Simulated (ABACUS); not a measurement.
System: zincblende ZnS, space group F-43m, 2 atoms in the primitive cell. The cell is scaled uniformly. ABACUS 3.10.1; PBE, GBRV ultrasoft 1.5 PBE, no spin polarisation, no spin-orbit coupling, 7×7×7 k mesh, 544 eV cutoff, Fermi-Dirac smearing of 0.05 eV.

At 20.12 Å³/atom the lowest conduction level lies 2.02 eV (Γ) above the valence top at Γ.

Question: How does this level move from 18.54 Å³/atom to 20.91 Å³/atom?

Answer: Γ falls by 0.51 eV. A straight line against ln V has a slope of −4.3 eV at Γ.

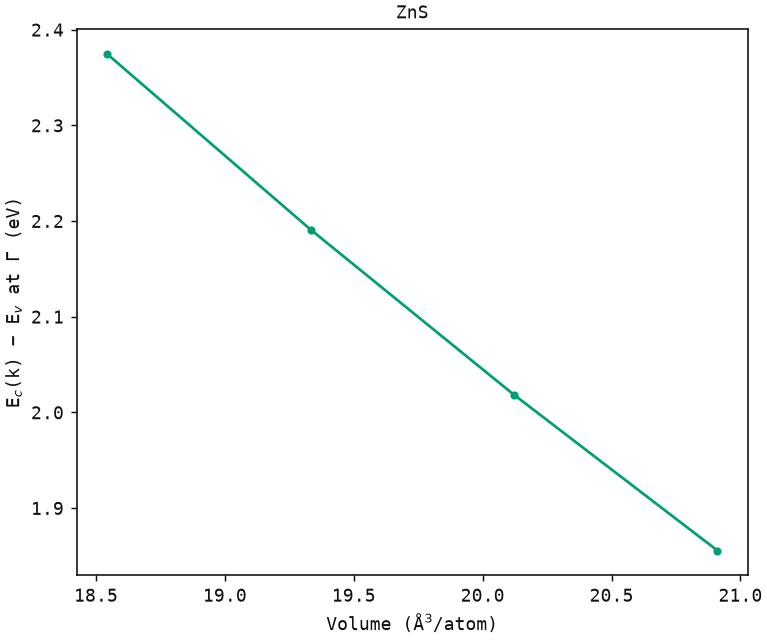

Lowest conduction level at Γ, counted from the valence-band top at Γ.

| volume | Γ (eV) | pressure (GPa) |
| --- | --- | --- |
| 18.54 Å³/atom | 2.37 | 7.1 |
| 19.33 Å³/atom | 2.19 | 3.3 |
| 20.12 Å³/atom | 2.02 | 0.2 |
| 20.91 Å³/atom | 1.86 | −2.3 |

LDA, GGA and most meta-GGA functionals understate gaps.

Time and hardware: 4 timed runs behind this (PBE equation of state; inputs of 2 atoms) took 19 to 22 s of wall time each, on 4 MPI ranks of Intel Xeon Platinum 8488C (Sapphire Rapids). The hosts were shared, so the times are rough.
